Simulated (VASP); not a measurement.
## MoTe2: 7 runs along one coordinate

System: MoTe2 (P6₃/mmc, 6 atoms in the cell).
Method: Kohn-Sham DFT of a periodic cell, PBEsol, VASP PAW PBE potentials, recommended, no spin polarisation (VASP 6.6.1).

The 7 runs differ only in the geometry, by an even scaling of the cell at fixed fractional positions. The structure derives from an entry of the Crystallography Open Database.

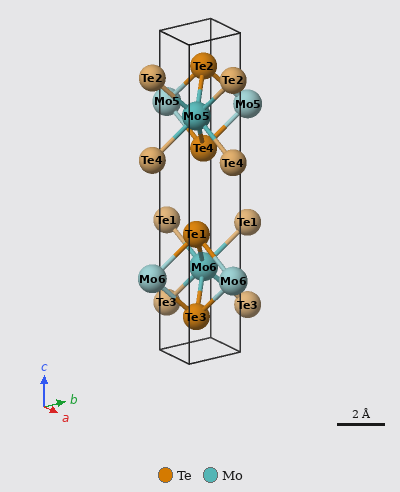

Figure 1. The structure of run 4 (ball-and-stick view of the cell of the calculation, seen slightly off an axis; neighbours outside the cell are drawn fainter; atoms are numbered from 1 in the order of the input).

**INCAR of run 4**
```
PREC = Accurate
ENCUT = 520
EDIFF = 1E-7
ISMEAR = -1
SIGMA = 0.05
LREAL = False
LASPH = True
NELM = 80
ALGO = Normal
ISIF = 2
LWAVE = False
LCHARG = True
GGA = PS
LVHAR = True
NBANDS = 35
KPAR = 2
```

**KPOINTS of run 4**
```
Automatic mesh
0
Gamma
  9 9 2
```

**POSCAR of run 4**
```
Te2Mo
1.0
    3.5182000000      0.0000000000      0.0000000000
   -1.7591000000      3.0468505756      0.0000000000
    0.0000000000      0.0000000000     13.9736000000
Te Mo
4 2
Direct
    0.6666666667      0.3333333333      0.3790000000
    0.3333333333      0.6666666667      0.8790000000
    0.6666666667      0.3333333333      0.1210000000
    0.3333333333      0.6666666667      0.6210000000
    0.6666666667      0.3333333333      0.7500000000
    0.3333333333      0.6666666667      0.2500000000
```

Command:
```bash
cat potpaw_PBE.64/Te/POTCAR potpaw_PBE.64/Mo_sv/POTCAR > POTCAR
mpirun -np 2 vasp_std > vasp.out
```

Run 6 has the same physical settings and fractional positions; its lattice vectors (Å) are:
```
   3.564497    0.000000    0.000000
  -1.782249    3.086945    0.000000
   0.000000    0.000000   14.157484
```

**Results, with one run withheld**

| run | volume per atom (Å³) | free energy per atom, from the lowest run given (meV) | pressure (GPa) | gap on the mesh (eV) |
| --- | --- | --- | --- | --- |
| 1 | 23.467 | 22.59 | 6.16 | 0.71 |
| 2 | 23.966 | 7.51 | 3.51 | 0.73 |
| 3 | 24.466 | 0.26 | 1.14 | 0.74 |
| 4 | 24.965 | 0.00 | −0.98 | 0.75 |
| 5 | 25.464 | 6.00 | −2.88 | 0.76 |
| 6 | 25.963 | ? | ? | ? |
| 7 | 26.463 | 34.15 | −6.09 | 0.78 |

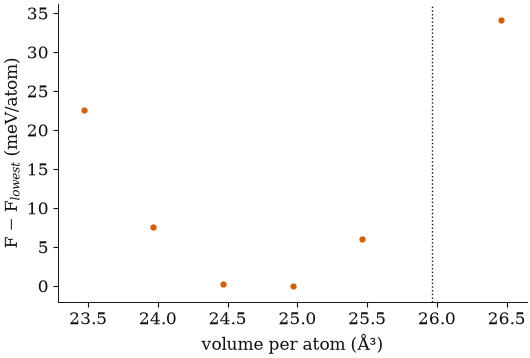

Figure 2. Free energy per atom of the runs given; the dotted line marks run 6.

Fit the runs given and predict run 6.

A cubic polynomial in V^(−2/3) (the Birch–Murnaghan form), fitted to the 6 runs given, misses them by at most 0.01 meV per atom. With x = V^(−2/3) − 0.11770 Å⁻², it reads F = −0.68387 − 272.31 x + 1.3075e+06 x² + 3.313e+06 x³ (meV per atom). At run 6 it gives 17.56 meV per atom, and the run itself gives 17.58. The slope of the fit gives a pressure −dF/dV of −4.54 GPa there, and the run prints −4.59 GPa. The fit has its minimum at 24.732 Å³ per atom, where V d²F/dV² gives 105 GPa. Cell shape and fractional positions are held, so this is the stiffness under even scaling; the relaxed bulk modulus wasn't computed and can be far lower in a crystal of layers, chains or molecules like this one. The gap on the mesh goes, without turning, from 0.71 eV in run 1 to 0.78 eV in run 7; run 6 has 0.77 eV. These are gaps of this functional on this mesh, which can miss the band edges; they aren't the measured gap.

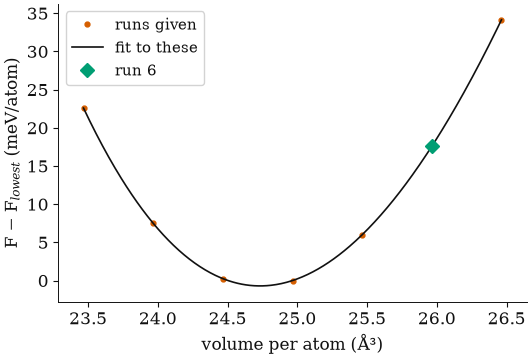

Figure 3. The fit and the withheld run.

**OSZICAR and lines of OUTCAR (run 6)**
```
N       E                     dE             d eps       ncg     rms          rms(c)
DAV:   1     0.383713240511E+03    0.38371E+03   -0.26840E+04  1936   0.133E+03
DAV:   2    -0.186498041489E+02   -0.40236E+03   -0.38833E+03  2061   0.312E+02
DAV:   3    -0.403437647647E+02   -0.21694E+02   -0.21238E+02  2042   0.628E+01
DAV:   4    -0.408582795306E+02   -0.51451E+00   -0.51224E+00  1997   0.960E+00
DAV:   5    -0.408711973832E+02   -0.12918E-01   -0.12915E-01  2129   0.158E+00    0.211E+01
DAV:   6    -0.399997513876E+02    0.87145E+00   -0.79633E+00  1835   0.151E+01    0.912E+00
DAV:   7    -0.397779405733E+02    0.22181E+00   -0.64875E+00  1786   0.122E+01    0.621E+00
DAV:   8    -0.392923366099E+02    0.48560E+00   -0.10678E+00  1785   0.552E+00    0.266E+00
DAV:   9    -0.392925298142E+02   -0.19320E-03   -0.25058E-01  1944   0.224E+00    0.111E+00
DAV:  10    -0.392828072504E+02    0.97226E-02   -0.41694E-02  1798   0.118E+00    0.427E-01
DAV:  11    -0.392830814641E+02   -0.27421E-03   -0.23987E-03  1937   0.218E-01    0.326E-01
DAV:  12    -0.392831429994E+02   -0.61535E-04   -0.11699E-04  1925   0.524E-02    0.269E-01
DAV:  13    -0.392829739234E+02    0.16908E-03   -0.50070E-04  1796   0.119E-01    0.490E-02
DAV:  14    -0.392829716425E+02    0.22808E-05   -0.33241E-05  2156   0.256E-02    0.399E-02
DAV:  15    -0.392829716386E+02    0.39345E-08   -0.36514E-07  1669   0.308E-03
   1 F= -.39282972E+02 E0= -.39282956E+02  d E =-.307492E-04
[... from OUTCAR:]
  free energy    TOTEN  =       -39.28297164 eV
  energy without entropy =      -39.28294089  energy(sigma->0) =      -39.28295626
 E-fermi :   7.8596     XC(G=0): -10.3980     alpha+bet :-13.2155
  free  energy   TOTEN  =       -39.2829716386 eV
  energy  without entropy=      -39.2829408894  energy(sigma->0) =      -39.28295626
```

Wall time of the runs with 6 atoms in the input: PBEsol equation of state (6 runs), 94 s to 2 min each; PBEsol single point, 3 min. They ran on 2 MPI ranks of Intel Xeon Platinum 8259CL (Skylake/Cascade Lake). The times give a sense of scale, and aren't a controlled comparison. The hosts were shared with other jobs.
